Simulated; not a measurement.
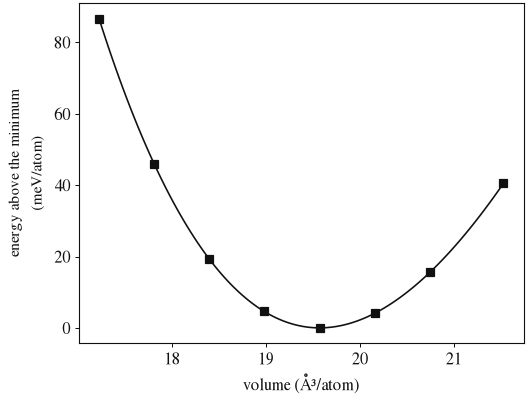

The plot gives the computed energy above the minimum against volume.

Calculation: third-order Birch-Murnaghan fit to density functional energies at scaled volumes of the given relaxed cell, shape and atoms relaxed at each volume (as far as symmetry leaves them free); energies count from the fitted minimum; plane waves with PAW datasets, Γ-centred k mesh. Level: r2SCAN, no spin polarisation.

**For which of these solids was it computed?**
A. ZnS, P6_3mc (No. 186)
B. Au, Cmcm (No. 63)
C. Ca₃PbO, Pm-3m (No. 221)

A, ZnS: energy above the minimum from 0.0 meV/atom to 86.6 meV/atom, V0 19.57 Å³/atom, B0 78.5 GPa. The others give: Au, energy above the minimum from 0.0 meV/atom to 159.0 meV/atom, V0 17.59 Å³/atom, B0 150 GPa; Ca₃PbO, energy above the minimum from 0.0 meV/atom to 73.7 meV/atom, V0 22.63 Å³/atom, B0 57.9 GPa.

For Ca₃PbO, limits of the calculation: a crossing between the sampled k points may be missed; the gap is small or closes, and spin-orbit coupling could change it; narrow smearing for a metal.

For ZnS, limits of the calculation: coarse k mesh.

Run times: 23 of the runs behind this (inputs of 2 to 12 atoms) took 3.8 s to 2.7 min of wall time each (median 24 s), on 1 to 2 threads of various Intel Xeon processors. The hosts were shared, so the times are rough. The program was a development build.
